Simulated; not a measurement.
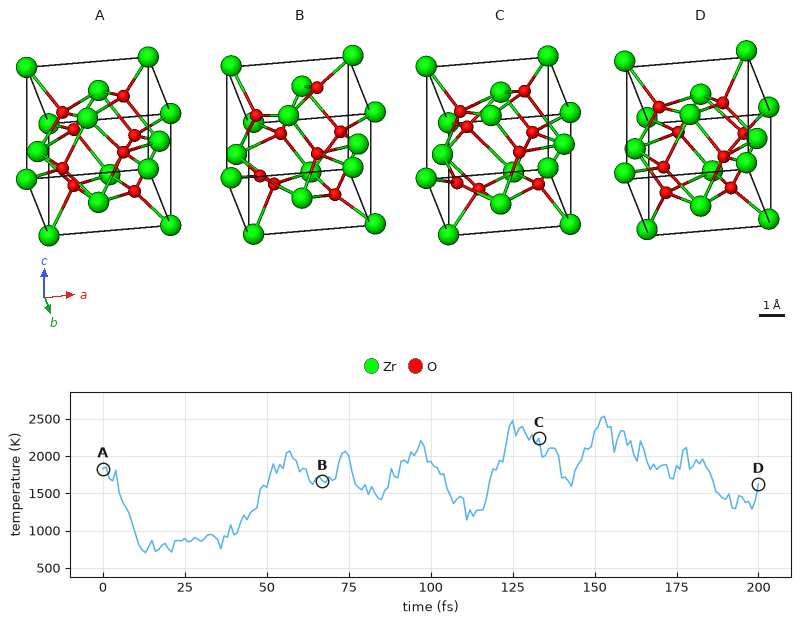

Molecular dynamics of a 12-atom cell of ZrO2 (set up in P4_2/nmc), 200 fs long. The cell was cut from the crystal with space group P4_2/nmc. Frames (A at 0 fs, B at 67 fs, C at 133 fs, D at 200 fs) and the history of the run. A ball-and-stick model of the simulation cell, seen from a free direction. Bonds to atoms that aren't drawn are left out.

Method: DFT PBEsol, scalar-relativistic, plane waves, PAW. Run with plane-wave cutoff 420 eV; k-point mesh 2 × 2 × 2; Fermi-Dirac smearing 0.17 eV; Langevin thermostat (NVT); set temperature 2000 K; time step 1 fs; friction 0.02 per fs.

### What happens in this trajectory?

In the second half of the run the atoms are, in the root-mean-square, this far from where they began (common drift taken out): O 0.31 Å, Zr 0.24 Å. That is small against the typical shortest distance between atoms in the first frame, about 2.1 Å: the atoms vibrate about their sites and the arrangement holds. The mean temperature in the second half is 1856 K (standard deviation 350 K). The potential energy in the second half lies on average 201 meV per atom above the first frame.

Cost: 11 min on 1 thread of Arm Neoverse V1, on a shared host, peak memory 0.42 GiB.
